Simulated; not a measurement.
AgO. Coordinates: the geometry relaxed at fixed volume with DFT PBEsol, scalar-relativistic, plane waves, PAW.

```yaml
crystal:
  lattice:
    - [4.53220, 0.00000, 0.00000]
    - [0.00000, 4.48810, 0.00000]
    - [-0.00492, 0.00000, 5.49932]
  atoms:
    - { symbol: Ag, position: [0.25000, 0.25000, 0.00000] }
    - { symbol: Ag, position: [0.25000, 0.75000, 0.50000] }
    - { symbol: O, position: [0.50000, 0.50025, 0.25000] }
    - { symbol: O, position: [0.50000, 0.49975, 0.75000] }
    - { symbol: Ag, position: [0.75000, 0.75000, 0.00000] }
    - { symbol: Ag, position: [0.75000, 0.25000, 0.50000] }
    - { symbol: O, position: [0.00000, 0.00025, 0.25000] }
    - { symbol: O, position: [0.00000, 0.99975, 0.75000] }
```

Bonds are taken as Ag–O below 2.4 Å; no other contact counts. The graph is simplified in the usual way: terminal and isolated atoms are pruned, two-connected atoms become edges.

What net does this leave?

The result is a binodal (4,4)-connected, three-periodic net: O is a 4-connected node; Ag is a 4-connected node, in the ratio 1:1. It is the pts net, known from cooperite, PtS. It is a single net, without interpenetration.

```
node  links  point symbol  coordination sequence
   O      4         4²·8⁴       4 10 24 42 64 90
  Ag      4         4²·8⁴       4 10 24 42 64 92
```

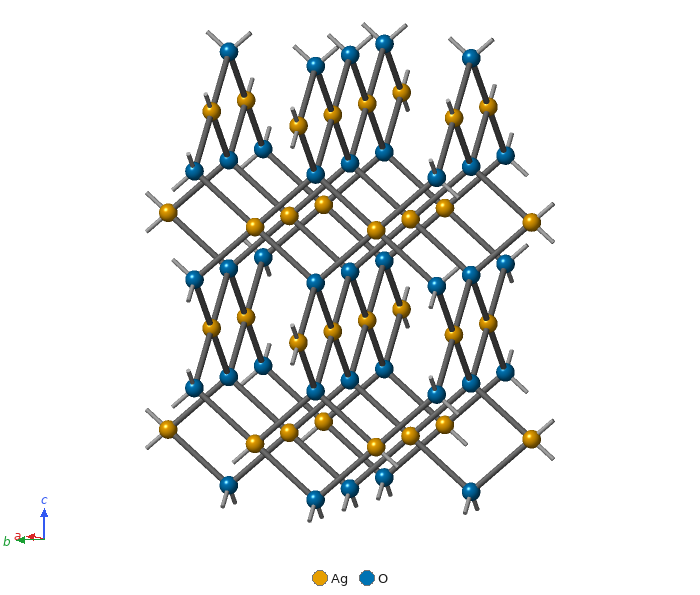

Nodes are coloured by topological kind. Edges to nodes outside the piece are drawn as stubs.

Cost: the PBEsol fixed-volume relaxation behind this (4 atoms in its input) took 24 s of wall time on 4 threads (processor not recorded). The program was a development build.
